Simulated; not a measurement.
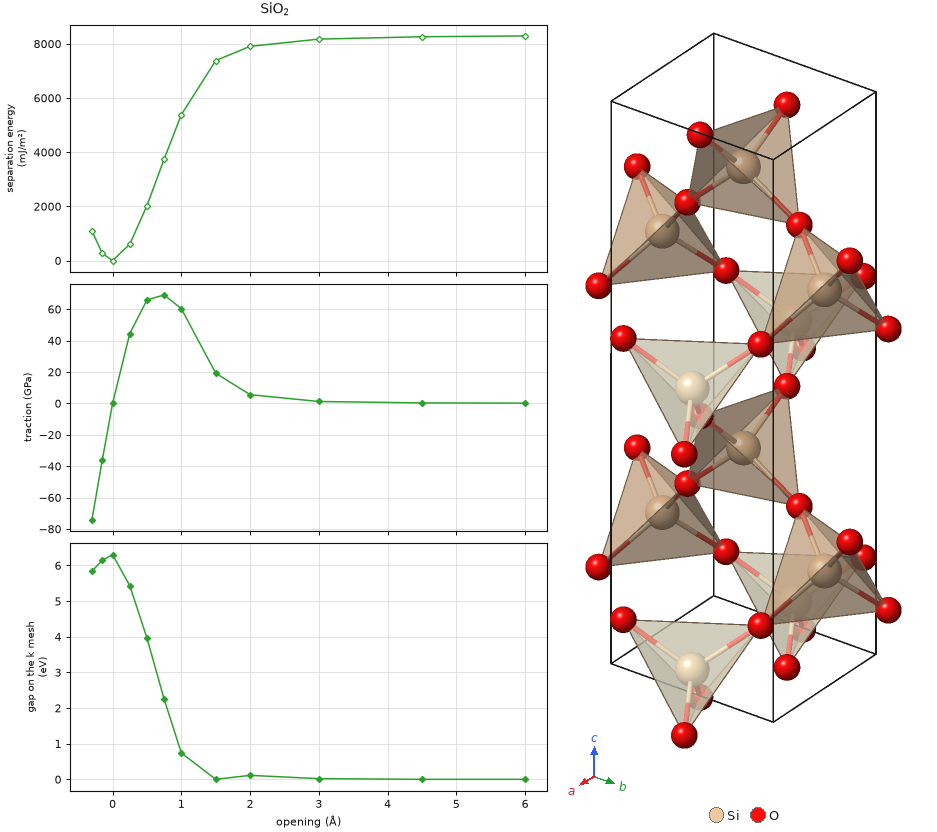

The figure shows the separation energy, traction and gap on the k mesh against opening for SiO₂, space group P6_422 (No. 181). The cell is drawn beside the plot.

The given structure:
```xyz
18
Lattice="-5.0597 0.0000 0.0000 -2.5298 -4.3818 0.0000 0.0000 0.0000 11.0822" Properties=species:S:1:pos:R:3 pbc="T T T"
Si   -3.7948   -2.1909    9.6971
Si   -3.7948   -2.1909    4.1560
Si   -1.2649   -2.1909    0.4619
Si   -1.2649   -2.1909    6.0030
Si   -2.5298    0.0000    7.8501
Si   -2.5298    0.0000    2.3090
O    -1.5805   -0.9125    1.3855
O    -1.5805   -0.9125    6.9265
O    -5.0597   -1.8250   10.6206
O    -5.0597   -1.8250    5.0795
O    -4.1104   -3.4693    8.7736
O    -4.1104   -3.4693    3.2325
O    -6.0090   -3.4693    1.3855
O    -6.0090   -3.4693    6.9265
O    -2.5298   -2.5568   10.6206
O    -2.5298   -2.5568    5.0795
O    -3.4792   -0.9125    8.7736
O    -3.4792   -0.9125    3.2325
```

Computed with an electronic-structure code: rigid opening of a crystal across a plane by lengthening cell vector c along the normal, one cut a cell, unrelaxed, by plane-wave density functional theory with PAW datasets, free energies less that of the undisturbed cell; scalar-relativistic. Level: r2SCAN, no spin polarisation.

```json
{"setting": "wave cutoff", "value": "500 eV"}
{"setting": "k mesh", "value": "5×5×2"}
{"setting": "occupations", "value": "Gaussian"}
{"setting": "smearing width", "value": "0.05 eV"}
{"setting": "k shift", "value": "(0, 0, 0) (mesh steps)"}
{"setting": "start", "value": "relaxed"}
{"setting": "height of the cut", "value": "0 (fraction of cell vector c)"}
```

Q: What work of separation does the curve reach?

A: The energy levels off at about 8290 mJ/m², the work of separating the two rigid halves, or 4150 mJ/m² for each new face on average.

Q: Is the given structure stable along this path?

A: Yes: the energy rises on both sides of the starting structure, which is therefore a minimum along this path.

Q: What does the traction do across the range?

A: It goes from −74 GPa at opening −0.30 Å to 0 GPa at 6.00 Å, not monotonically, with a high of 69 GPa at 0.75 Å.

Keep in mind: gap closes along the scan on a mesh chosen for the insulator; odd k mesh can miss points on the zone edge.

Timing: 12 of the runs behind this (r2SCAN single point; inputs of 18 atoms) took 12 to 80 s of wall time each (median 34 s), on 2 threads of virtual AMD Turin (Zen 5). Launch command: `dft run input.yaml --threads 2 --pin off --max-ram 5120MiB --backend cpu --events-out ev --progress --plain --runs-dir out`. The hosts were shared with other jobs. The program was a development build.
